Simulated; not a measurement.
# TiMn₂: band-structure calculation (part 1 of 3)

The run: band-structure calculation of TiMn₂ (P6₃/mmc, 12 atoms in the cell). Method and program: DFT r2SCAN, scalar-relativistic, plane waves, PAW, spin-polarised.

The structure comes from a database or a generator, so it may or may not be a known phase. Figures and captions count atoms from 1; the log counts them from 0 in places.

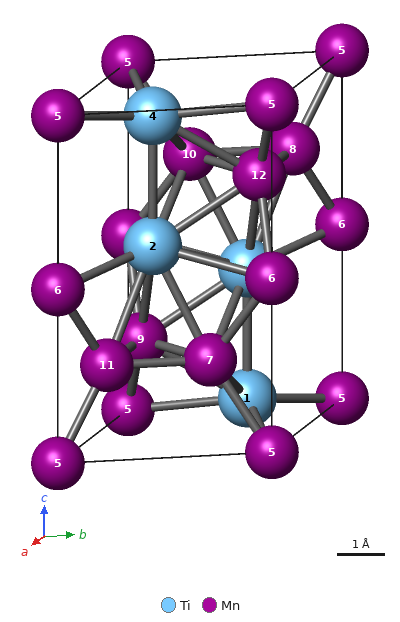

Figure 1. The structure (ball-and-stick view of the cell of the calculation, seen slightly off an axis; atoms are numbered from 1 in the order of the input). Near neighbours in the crystal (not all of them lie inside the picture): Ti has 12 Mn at 2.78 Å and 4 Ti at 2.90 to 2.92 Å; Mn has 6 Mn at 2.29 to 2.45 Å and 6 Ti at 2.78 Å.

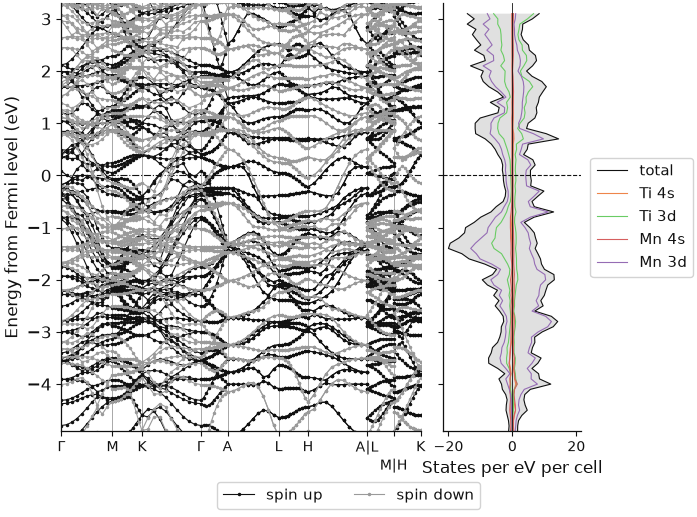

Figure 2. Band structure along Γ–M–K–Γ–A–L–H–A|L–M|H–K and density of states (projected on Löwdin-orthogonalised atomic shells), with energies from the Fermi level. Bands cross the Fermi level: a metal at this level of theory.

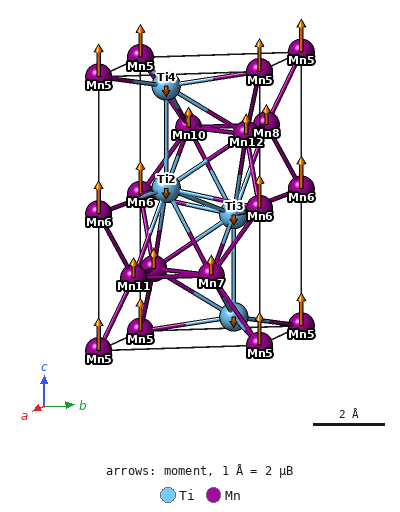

Figure 3. Magnetic moments of the sites as orange arrows (ball-and-stick view of the cell of the calculation, seen slightly off an axis; atoms are numbered from 1 in the order of the input); small moments hardly show. The run is collinear, so the axis drawn is arbitrary. Site moments: Mn5, Mn6 (1.92 μB); Mn7, Mn8, Mn9, Mn10, Mn11, Mn12 (1.19 μB); all 4 Ti atoms (−0.65 μB). They are counted near the atoms and needn't add up to the moment of the cell.

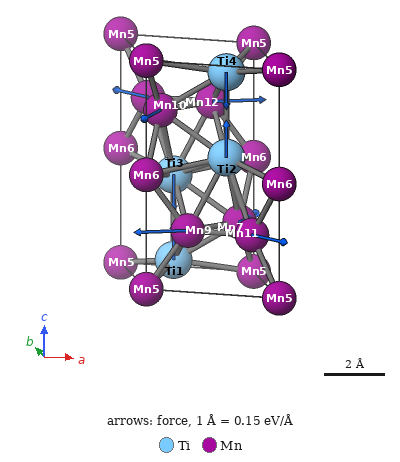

Figure 4. Forces on the atoms as blue arrows (ball-and-stick view of the cell of the calculation, seen slightly off an axis; atoms are numbered from 1 in the order of the input). The largest act on Mn7, Mn8, Mn9, Mn10, Mn11, Mn12 (0.28 eV/Å); all 4 Ti atoms (0.20 eV/Å). The geometry is not a stationary point of this energy.

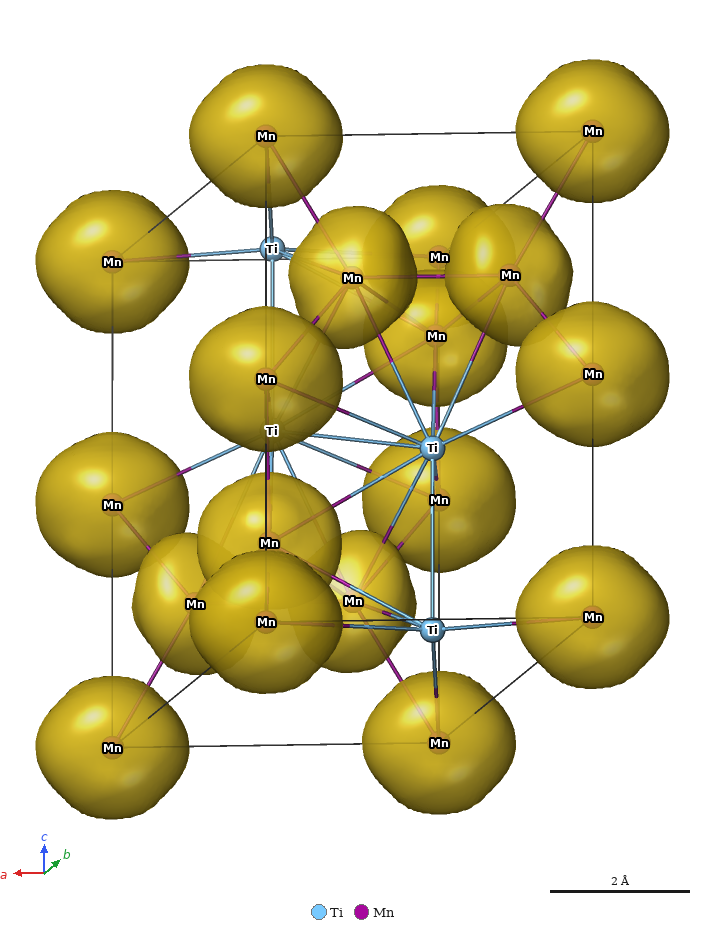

Figure 5. Isosurfaces of the spin density (up minus down) at +0.04 (yellow) and −0.04 e/Å³ (cyan), seen at an oblique angle. Sticks mark near contacts. The outline is the cell set on symmetry axes of the magnetic structure. The largest spin moments sit on Ti: −0.6 μB (×4); Mn: +1.9 μB (×2) and +1.2 μB (×6) in one cell of 12 atoms: ferrimagnetic. The cell of the calculation (12 atoms) carries 7.5 μB net. In a PAW calculation such maps are meaningful between the atoms, not at the nuclei.

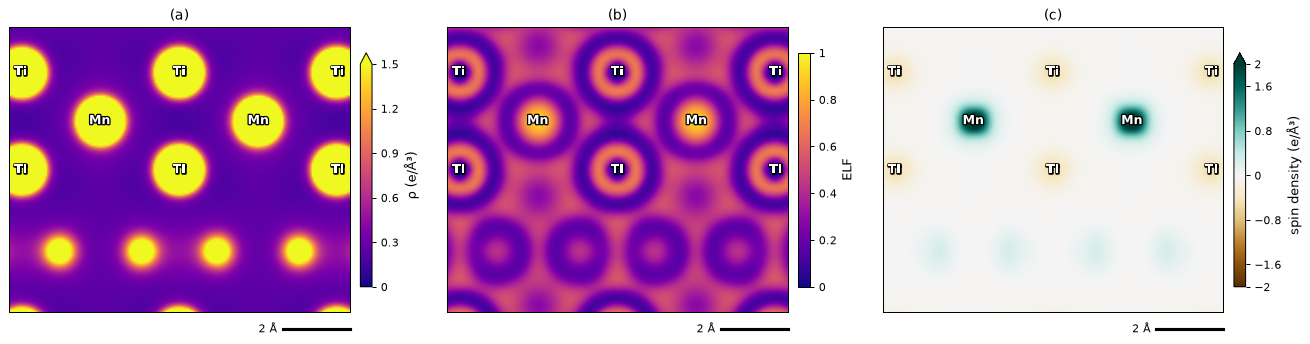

Figure 6. (a) valence charge density (pseudo); (b) ELF; (c) magnetisation density (up minus down) on the (100) plane of the conventional cell of the magnetic structure. Atoms in the plane: Ti and Mn. Ti–Mn (2.78 Å): ρ at the midpoint is about 0.25 e/Å³; the ELF is about 0.30 at the midpoint (no localised pair between them). Ti–Ti (2.92 Å): the density is about 0.17 e/Å³ at the midpoint; the ELF is about 0.15 at the midpoint (no shared electron pair). Away from the nuclei the density in this plane falls to 0.17 e/Å³ at its lowest. The strong features right at Ti and Mn lie inside the PAW spheres (semicore, d or f shells) and say nothing about bonding. The largest spin moments sit on Ti: −0.6 μB (×4); Mn: +1.9 μB (×2) and +1.2 μB (×6) in one cell of 12 atoms: ferrimagnetic. The cell of the calculation (12 atoms) carries 7.5 μB net.

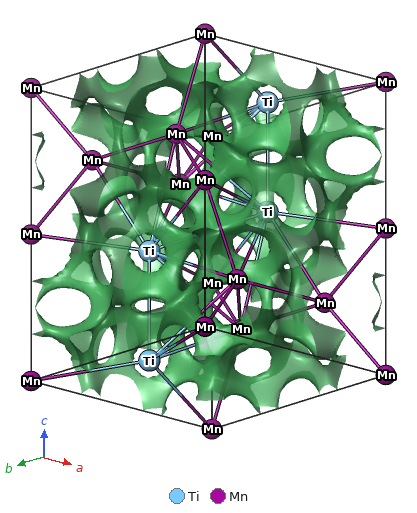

Figure 7. Isosurface of the electron localisation function at 0.4 (green), seen at an oblique angle. Core shells and regions of very low density are left out. Sticks mark near contacts. The outline is the cell set on symmetry axes of the magnetic structure. The ELF exceeds this value in one network that runs through the whole crystal, counted in one cell of 12 atoms. Along the contacts the grid gives the following. Mn–Mn (2.29 Å): the ELF is about 0.25 at the midpoint; no shared electron pair. Ti–Mn (2.78 Å): the ELF is about 0.30 at the midpoint (no localised pair between them).

The input and output of the run follow.

The input
```yaml
crystal:
  lattice:
    - [4.7306623033, 0.0, 0.0]
    - [-2.3653311516, 4.0968737314, 0.0]
    - [0.0, 0.0, 7.8121704013]
  atoms:
    - { symbol: Ti, position: [0.3333333333, 0.6666666667, 0.0630749791], spin: 1.0 }
    - { symbol: Ti, position: [0.6666666667, 0.3333333333, 0.5630749791], spin: 1.0 }
    - { symbol: Ti, position: [0.3333333333, 0.6666666667, 0.4369250209], spin: 1.0 }
    - { symbol: Ti, position: [0.6666666667, 0.3333333333, 0.9369250209], spin: 1.0 }
    - { symbol: Mn, position: [0.0, 0.0, 0.0], spin: 4.0 }
    - { symbol: Mn, position: [0.0, 0.0, 0.5], spin: 4.0 }
    - { symbol: Mn, position: [0.8276799314, 0.6553598629, 0.25], spin: 4.0 }
    - { symbol: Mn, position: [0.1723200686, 0.8276799314, 0.75], spin: 4.0 }
    - { symbol: Mn, position: [0.3446401371, 0.1723200686, 0.25], spin: 4.0 }
    - { symbol: Mn, position: [0.1723200686, 0.3446401371, 0.75], spin: 4.0 }
    - { symbol: Mn, position: [0.8276799314, 0.1723200686, 0.25], spin: 4.0 }
    - { symbol: Mn, position: [0.6553598629, 0.8276799314, 0.75], spin: 4.0 }
basis:
  ecutwfc: 500
kpoints:
  mp_grid: { grid: [12, 12, 6] }
  band_path:
    path:
      - [[0.0, 0.0, 0.0], [0.5, 0.0, 0.0], [0.33333333, 0.33333333, 0.0], [0.0, 0.0, 0.0], [0.0, 0.0, 0.5], [0.5, 0.0, 0.5], [0.33333333, 0.33333333, 0.5], [0.0, 0.0, 0.5]]
      - [[0.5, 0.0, 0.5], [0.5, 0.0, 0.0]]
      - [[0.33333333, 0.33333333, 0.5], [0.33333333, 0.33333333, 0.0]]
    npoints: 10
hamiltonian:
  xc: r2scan
scf:
  occupations: { method: gaussian, width: 0.1 }
  n_extra_bands: 30
output:
  forces: true
  stress: true
  eigenvalues: true
  populations: true
  dos: { projected: true, de: 0.02, nscf_kmesh: { grid: [15, 15, 8] } }
  bader: false
  write_density: true
  write_potential: true
  elf: true
  volumetric_format: npy
magnetization:
  spin_polarized: true
```

Launch command:
```bash
dft run input.yaml --threads 4 --pin off --max-ram 8192MiB --backend cpu --events-out ev --progress --plain --runs-dir out
```

Output
```
Warning: the band count 114 (scf.n_extra_bands) hosts the net moment |M| = 36.0000 μB (N_el = 168) but caps the reachable moment at 2·n_bands − N_el = 60.0000 μB, below the 123 bands that the automatic rule leaves for it — a moment growing past the seed, or the majority channel's smearing tail, pins there with fewer empty majority states than that count leaves; raise or omit scf.n_extra_bands unless the cap is intended
scf.n_extra_bands = 30 over 84 filled bands (N_el = 168.0): the run solves 114 bands
Engine: dft, x86_64-unknown-linux-gnu
Pseudopotentials: kind: paw
Pseudopotential: Ti, paw, valence charge 12, recommended cutoff 500 eV (meta_gga), Ti.paw
Pseudopotential: Mn, paw, valence charge 15, recommended cutoff 500 eV (meta_gga), Mn.paw
Functional definition: r2SCAN
  parameter k0 = 0.174
  parameter k1 = 0.065
  parameter a1 = 4.9479
  exchange = r2scan_x(k0 = k0, k1 = k1, a1 = a1)
  correlation = r2scan_c
Crystal: 12 atoms, lattice volume = 151.407 Å³
Basis set: ecut = 500 eV, 3851 PW (Γ), exchange–correlation on 144×144×240 points (64 copies of the dense FFT grid, shifted against one another)
Bands: 114, of which v1, the nominal top of the filled ones, is band 84 counted from 1 (83 counted from 0)
Symmetry: 24 space group operations
Space group: P63/mmc (ITA 194), of the structure as read, at distance tolerance 5.3e-5 Å
Magnetic group: BNS 194.263 (UNI 1493), of the structure as read, at distance tolerance 5.3e-5 Å
k-points: 76 of 864
Non-local potential: Ti, projectors of the file, l = 0: 3, l = 1: 2, l = 2: 3, l = 3: 1
Non-local potential: Mn, projectors of the file, l = 0: 3, l = 1: 2, l = 2: 3, l = 3: 1
PAW form: soft (Blöchl's): semilocal exchange-correlation on the pseudo side does not see the compensation charge
PAW frozen core: Ti, regenerated for the run's functional (the file was generated under x = pbe(κ = 0.804, μ = 0.2195149727645171), c = pbe(β = 0.06672455060314922))
PAW frozen core: Mn, regenerated for the run's functional (the file was generated under x = pbe(κ = 0.804, μ = 0.2195149727645171), c = pbe(β = 0.06672455060314922))
PAW one-centre angular grid: Ti, 590 points (default); XC on 160 Gauss nodes
PAW one-centre angular grid: Mn, 590 points (default); XC on 160 Gauss nodes
Initial density: superposition of atomic densities (chi_scale 0.1, normalization cell)
Starting moments: Σ|m| = 36 μB on 12 of 12 sites
Initial wavefunctions: pseudopotential atomic-orbital guess
Functional: x = r2scan, c = r2scan; τ floored in thin density (d = 2e-4 eV/Å³)
```

Run time: the r2SCAN single point behind this (12 atoms in its input) took 4.1 min of wall time on 4 threads of Intel Xeon 6975P-C (Granite Rapids), with a peak memory of 4.6 GiB. The machine was shared, so the time is rough. The program was a development build.
